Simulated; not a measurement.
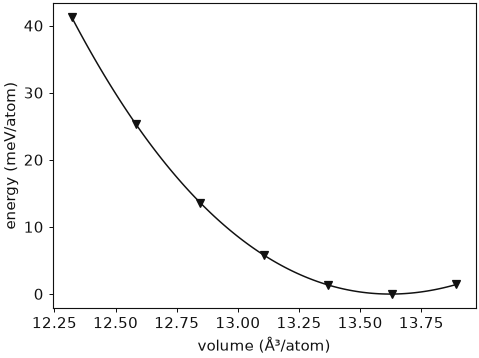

The figure shows the energy against volume for MnF₂, space group P4_2/mnm (No. 136).

Cell as given: a = 4.874 Å, b = 4.874 Å, c = 3.311 Å, α = 90.00°, β = 90.00°, γ = 90.00°; 6 atoms.

Calculation: plane-wave DFT, collinear spins; energies at scaled volumes of the given cell, shape and fractions fixed, counted from the fit's minimum, third-order Birch-Murnaghan fit. Level: PBE, collinear spin.

- k mesh: 6×6×8
- occupations: Fermi–Dirac
- smearing width: 0.05 eV
- potentials: built-in PAW
- wave cutoff: 420 eV
- density cutoff: 1680 eV

This calculation gives: equilibrium volume 13.62 Å³/atom and bulk modulus 88.5 GPa.

Now the level changes from PBE to LDA. How do these quantities change?

The equilibrium volume falls from 13.62 to 12.38 Å³/atom (−9.1 %) and the bulk modulus rises from 88.5 to 112.9 GPa (+28 %). As usual, the local density approximation binds more tightly than this gradient-corrected functional.

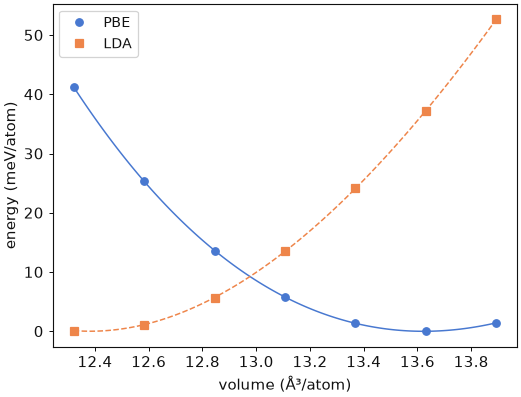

The two results together.

For both, limits of the calculation: a known weakness of the program can leave such a cell on a higher state; the atomic fractions, and in a volume scan the shape, are frozen while scaling, which makes layered, chain and framework solids too stiff.

V0 and the bulk modulus come from third-order Birch–Murnaghan fits.

Wall-clock times with 6 atoms in the input: PBE single point (7 runs), 15 to 18 s each; LDA single point (7 runs), 15 to 19 s each; PBE equation of state, 1.9 min; LDA equation of state, 1.9 min. They ran on one thread of Intel Xeon at 2.3 GHz. This isn't a like-for-like benchmark. The hosts were shared, so the times are rough. The program was a development build.
